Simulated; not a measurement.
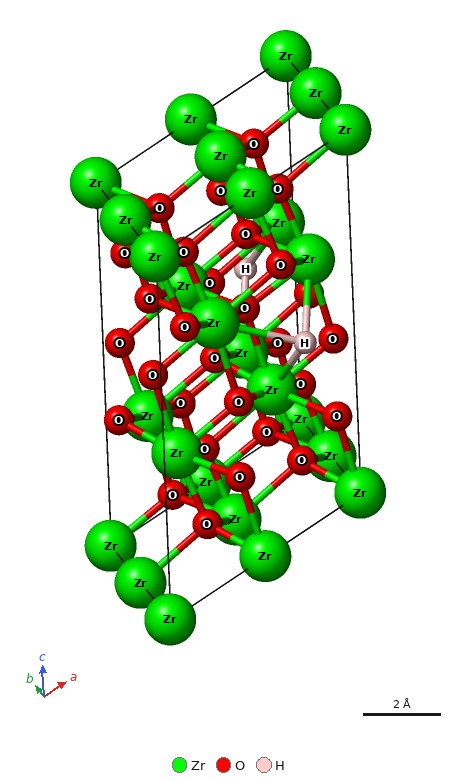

The input geometry (ball-and-stick view of the cell of the calculation, seen slightly off an axis).

# Single-point calculation, with input and output: Zr12HO24 (part 1 of 2)

Zr12HO24 (defect cell, 37 atoms in the cell), computed with DFT PBE, scalar-relativistic, plane waves, PAW, spin-polarised.

The structure derives from an entry of the Crystallography Open Database.

Output:
```
Warning: the band count 159 (scf.n_extra_bands) hosts the net moment |M| = 0.8800 μB (N_el = 289) but caps the reachable moment at 2·n_bands − N_el = 29.0000 μB, below the 182 bands that the automatic rule leaves for it — a moment growing past the seed, or the majority channel's smearing tail, pins there with fewer empty majority states than that count leaves; raise or omit scf.n_extra_bands unless the cap is intended
Warning: checkpoint.read: spin seed differs: saved 1f8d3df90659…, current e9c7fb95075f…; the loaded state replaces the seed-built initial guess (but the starting_ns of a DFT+U solve that opens without the state's occupation matrices), so the run may converge into the producing seed's basin, or, where the symmetry group that follows from this deck's starting moments and starting_ns does not hold the saved magnetisation, lose that magnetisation at its first build. Where atoms have moved since the state was saved, this difference can also decide whether moments are moved with them. A self-consistent run of this deck without the state starts from its starting moments and, under a DFT+U term, its starting_ns
scf.n_extra_bands = 14 over 145 filled bands (N_el = 289.0): the run solves 159 bands
Engine: dft, aarch64-unknown-linux-gnu
Pseudopotentials: kind: paw
Pseudopotential: Zr, paw, valence charge 12, recommended cutoff 420 eV (normal), Zr.paw
Pseudopotential: O, paw, valence charge 6, recommended cutoff 420 eV (normal), O.paw
Pseudopotential: H, paw, valence charge 1, recommended cutoff 420 eV (normal), H.paw
Functional definition: PBE
  parameter kappa = 0.804
  parameter beta = 0.06672455060314922
  exchange = pbe_x(kappa = kappa, mu = beta*pi^2/3)
  correlation = pbe_c(beta = beta)
Crystal: 37 atoms, lattice volume = 390.972 Å³
Basis set: ecut = 420 eV, 7567 PW (Γ), exchange–correlation on 96×96×128 points (8 copies of the dense FFT grid, shifted against one another)
Bands: 159, of which v1, the nominal top of the filled ones, is band 145 counted from 1 (144 counted from 0)
Symmetry: 1 space group operations
Space group: P1 (ITA 1), of the structure as read, at distance tolerance 7.3e-5 Å
Magnetic group: BNS 1.1 (UNI 1), of the structure as read, at distance tolerance 7.3e-5 Å
k-points: 8
Non-local potential: Zr, projectors of the file, l = 0: 3, l = 1: 2, l = 2: 2, l = 3: 2
Non-local potential: O, projectors of the file, l = 0: 2, l = 1: 2, l = 2: 1
Non-local potential: H, projectors of the file, l = 0: 2, l = 1: 1
PAW form: soft (Blöchl's): semilocal exchange-correlation on the pseudo side does not see the compensation charge
PAW one-centre angular grid: Zr, 590 points (default); XC on 64 Gauss nodes
PAW one-centre angular grid: O, 110 points (default); XC on 64 Gauss nodes
PAW one-centre angular grid: H, 110 points (default); XC on 64 Gauss nodes
Initial density: read from a saved state, or passed on in memory by an earlier SCF of this step, an earlier step, the calling program or the single point that the run made first
Stability of the state it starts from, as read at its close in the collinear treatment: not read negative (Ritz values of 1 − χ₀K, real part plus size of imaginary part, from 0.91 to 0.95, by its mixing steps under no symmetry); its run was given moments
Starting moments: Σ|m| = 0.88 μB on 12 of 37 sites; this step starts from the density that it was given
Initial wavefunctions: pseudopotential atomic-orbital guess
Functional: x = pbe(κ = 0.804, μ = 0.2195149727645171), c = pbe(β = 0.06672455060314922)
iter 1 solved again at ethr=4.68e-9 eV; its pass at ethr=3.10e-3 eV (dr2=1.35e-5 eV) is discarded
SCF iter   1: F=—  HF=-63899.121691 eV  |F-HF|=—  |Δ(HF+E_count)|=         —  Δρ=4.59e-7 (↑4.09e-7 ↓4.59e-7)  dr2=2.49e-9  dr2_m=4.37e-11  M=1.000 μB ∫|m|=1.080 μB  β_m=0.30  ethr=4.68e-9  ⟨swp⟩=6.8  Hψ=19282  notcnv=0
preconditioner: auto → Resta (q_TF=auto, 2.594 Å⁻¹)  ε∞=4.7  [insulator: Δε(μ)=1.488 eV  Ē_g=15.891 eV  σ=0.050 eV  W_gap=1.00  n_scr=108 (ndim 8)  ℏωp=30.6 eV  f_vac=0.017  D(μ)=0.00/eV (n_scr^D=0)  ε∞_Penn≈4.7]
spin=Collinear: Resta preconditioning applied to the charge; magnetization (m = ρ↑ − ρ↓) channel mixes plain (no charge-response kernel on spin).
SCF iter   2: F=-63899.121695 eV  HF=-63899.121695 eV  |F-HF|=8.15e-10  |Δ(HF+E_count)|=   3.75e-6  Δρ=2.73e-7 (↑2.61e-7 ↓2.73e-7)  dr2=9.53e-10  dr2_m=2.33e-11  M=1.000 μB ∫|m|=1.080 μB  ethr=1.00e-12  ⟨swp⟩=5.0  Hψ=7505  notcnv=0
SCF 1 converged in 2 iterations: F = -63899.121695 eV  dr2 = 9.53e-10
  greatest PAW one-centre occupation: 0.995 electrons in one spin orbital (limit 2), on the Zr atom at site 11 (counted from 0), in its partial waves of l = 0
NSCF: frozen V_eff on 8 k-points
SCF converged after 2 iterations
Magnetization: 1.0000 μB (145.0000 up, 144.0000 down)
Absolute magnetization: 1.0812 μB (∫|ρ↑−ρ↓|, with the PAW one-centre terms)
Spin contamination: 0.0037 ħ² per cell (⟨S²⟩ above its minimum at these occupations)
Per-site moments (μB) at R_I (Å): [(0.0035131548444254606, 0.8521956180432815), (-0.00016305680046383724, 0.8485809066106881), (0.011375375082858389, 0.8693678773045371), (-3.889942357667789e-5, 0.8579381448191946), (-0.0023809018011539717, 0.8577572140986586), (-0.0023089322865175927, 0.8580141266400027), (-3.8818628114987e-5, 0.8578503375822011), (-0.002380648269851762, 0.8578901238788389), (-0.0023096825470717056, 0.8580595116301637), (0.002544208004164724, 0.8566547605083402), (0.006538406537435451, 0.857799702873695), (0.00017148841684971894, 0.849794833890014), (-0.00029599899620252564, 0.8563696985659738), (0.0012096594955595594, 0.8485809066106881), (0.00647617233946202, 0.8521956180432815), (0.000872909524110087, 0.8566547605083402), (0.021514996986151887, 0.8545907158370449), (0.0027351379639333558, 0.849797088447436), (0.0008719169554161439, 0.8568515633610208), (0.021519298359600196, 0.8545347262544702), (0.0027364394850101343, 0.849794833890014), (0.00017170992852162483, 0.857799702873695), (0.021436472125175677, 0.8566178923178612), (0.023545330717232766, 0.8548527431551538), (0.00057162444151551, 0.8599178925081395), (0.0004928038520201616, 0.8580141266400027), (0.0007869283235722113, 0.8578503375822011), (0.0005411335150337462, 0.8578901238788389), (0.06147547498646499, 0.863130973651644), (1.170599069767043e-5, 0.8583114821822707), (0.0005400321580785953, 0.8577572140986586), (0.061423824966438, 0.8631354626381242), (1.1662448261589697e-5, 0.8583598843902163), (0.06288209496790678, 0.863351603477663), (0.06303300552460155, 0.8657831806424532), (0.00018472452222213846, 0.8597787197559675), (0.5320517525060567, 0.8912468449262333)]
Free energy (F): -63899.121695 eV
Harris-Foulkes:  -63899.121695 eV  (|F-HF|=8.15e-10)
Internal energy: -63899.121695 eV  (E = F + TS)
E sigma→0 (E₀):  -63899.121695 eV
Fermi energy:    13.735022 eV
--- Per-component energies (eV) ---
  E_band       = -665.599997
  E_kinetic    = 8299.992537
  E_local      = -13590.703370  (includes V_loc(G=0)·N_el)
  E_nonlocal   = 2059.484478
  E_hartree    = 4493.731530
  E_xc         = -3761.158467
  E_vxc        = -4617.479336  (∫ρ·V_xc dr)
  E_paw        = -39230.472973  (= ΣΔE_a)
  E_vpaw       = -1804.416781  (= ΣTr[D̂ρ^β])
  E_aug_tail   = 0.059061  (compensation charges beyond the density's cutoff)
  E_ewald      = -22170.054490
  E_smearing   = -0.000000  (= −TS)
  E_closure    = 0.000000  (closes the sum)
  Σ components = -63899.121695   (vs F -63899.121695, Δ=0.00e0)
--- Forces (eV/Å), atoms counted from 1 ---
  atom   1  Zr     0.00491224    -0.00745513    -0.00487909
  atom   2  Zr    -0.01834995    -0.01466699    -0.01405307
  atom   3  Zr     0.01045077     0.01483885    -0.01406227
  atom   4  Zr    -0.00480679    -0.00794872     0.00372043
  atom   5  Zr     0.01204452    -0.01702949     0.00804997
  atom   6  Zr     0.00072215     0.00619203     0.00318843
  atom   7  Zr     0.00058169     0.00327663     0.00574472
  atom   8  Zr    -0.02133942     0.00746710     0.00978077
  atom   9  Zr     0.00259058    -0.00411749     0.00409861
  atom  10  Zr    -0.01440897    -0.00140879    -0.00396492
  atom  11  Zr     0.00964939     0.00701157    -0.00399957
  atom  12  Zr    -0.00871029    -0.01179673     0.00053059
  atom  13  O      0.00583785     0.00608564    -0.00716580
  atom  14  O     -0.00100933    -0.00141374     0.01044454
  atom  15  O     -0.00458758    -0.00464482     0.00334547
  atom  16  O     -0.00192058     0.00469165    -0.00276213
  atom  17  O      0.00029114    -0.00191904     0.00033773
  atom  18  O     -0.00208365     0.00565662     0.00399361
  atom  19  O      0.00329185    -0.00238675     0.00270559
  atom  20  O     -0.00184114     0.00089500    -0.00196650
  atom  21  O      0.00644969    -0.00201541     0.00197513
  atom  22  O     -0.00019451    -0.00133366     0.00256975
  atom  23  O      0.00569090     0.00578499    -0.00566191
  atom  24  O      0.00695270     0.00704061    -0.00819030
  atom  25  O     -0.00021229    -0.00156548    -0.00200498
  atom  26  O      0.00423843     0.00458844    -0.01154200
  atom  27  O     -0.00092017    -0.00215713     0.00907568
  atom  28  O      0.00487389    -0.00469444     0.00042788
  atom  29  O      0.00091433    -0.00247821    -0.00111528
  atom  30  O     -0.00169135     0.00645133     0.00233780
  atom  31  O     -0.00631365     0.00445042    -0.00006661
  atom  32  O     -0.00265720     0.00000345    -0.00460770
  atom  33  O      0.00699676    -0.00111280     0.00492078
  atom  34  O      0.00336983     0.00396531     0.00238463
  atom  35  O      0.00374869     0.00267747     0.01084328
  atom  36  O     -0.00015550     0.00163804    -0.00652376
  atom  37  H     -0.00240396    -0.00256679     0.00208978
  max |Σ_I F_I| component: 3.55e-6 eV/Å
--- Band table (eV; the first three rows and the last of 16) ---
  k-point 0 ↑: bands = ["-35.5472", "-35.5264", "-35.5170", "-35.5075", "-35.4895", "-35.4700", "-35.4622", "-35.4447", "-35.4438", "-35.4347", "-35.4172", "-35.4089", "-14.1763", "-14.1638", "-14.1508", "-14.1329", "-14.1210", "-14.1013", "-14.0932", "-14.0916", "-14.0659", "-13.9728", "-13.9617", "-13.7099", "-13.6870", "-13.6865", "-13.6651", "-13.6303", "-13.6071", "-13.5855", "-13.5766", "-13.5684", "-13.5647", "-13.5584", "-13.5331", "-13.5116", "-13.4879", "-13.4757", "-13.4726", "-13.4693", "-13.4677", "-13.4498", "-13.4427", "-13.4320", "-13.4162", "-13.3938", "-13.3760", "-13.3701", "-5.9407", "-5.0293", "-4.9951", "-4.9597", "-4.9582", "-4.7335", "-4.7073", "-4.6645", "-4.3886", "-4.3657", "-4.3437", "-4.3340", "-3.9457", "-3.9306", "-3.9016", "-3.8980", "-3.8846", "-3.8756", "-3.8378", "-3.8264", "-3.7861", "-3.6657", "-3.6565", "-3.5228", "5.8774", "6.6461", "6.9005", "6.9064", "6.9147", "6.9869", "7.1041", "7.1061", "7.5194", "7.6362", "7.6832", "7.7359", "7.7892", "7.8694", "7.8864", "7.9381", "8.0481", "8.0663", "8.3010", "8.3305", "8.5849", "8.6051", "8.6079", "8.6512", "8.7814", "8.8236", "8.8332", "8.8762", "8.8858", "8.8868", "9.1688", "9.2449", "9.2465", "9.3531", "9.5258", "9.5695", "9.6733", "9.8845", "10.0233", "10.0668", "10.3222", "10.3779", "10.4564", "10.4759", "10.4954", "10.5285", "10.5737", "10.5785", "10.5950", "10.5998", "10.6115", "10.6339", "10.6595", "10.6832", "10.6884", "10.7256", "10.8223", "10.8593", "11.0445", "11.0686", "11.0933", "11.1240", "11.2550", "11.2574", "11.4239", "11.4442", "11.4507", "11.4769", "11.5743", "11.6449", "11.6490", "11.8131", "12.8363", "15.8064", "16.3690", "16.3747", "16.4558", "16.4968", "16.5526", "16.5693", "16.6017", "16.6761", "16.6884", "16.7564", "16.8013", "16.8051", "16.8364"]
```

Time and hardware: the run behind this (37 atoms in its input, 2 SCF iterations) took 2.5 min of wall time on 4 threads of Arm Neoverse N1, with a peak memory of 2 GiB. Launch command: `dft run input.yaml --threads 4 --pin off --max-ram 10240MiB --backend cpu --events-out ev --progress --plain --runs-dir out`. The machine was shared with other jobs. The program was a development build.
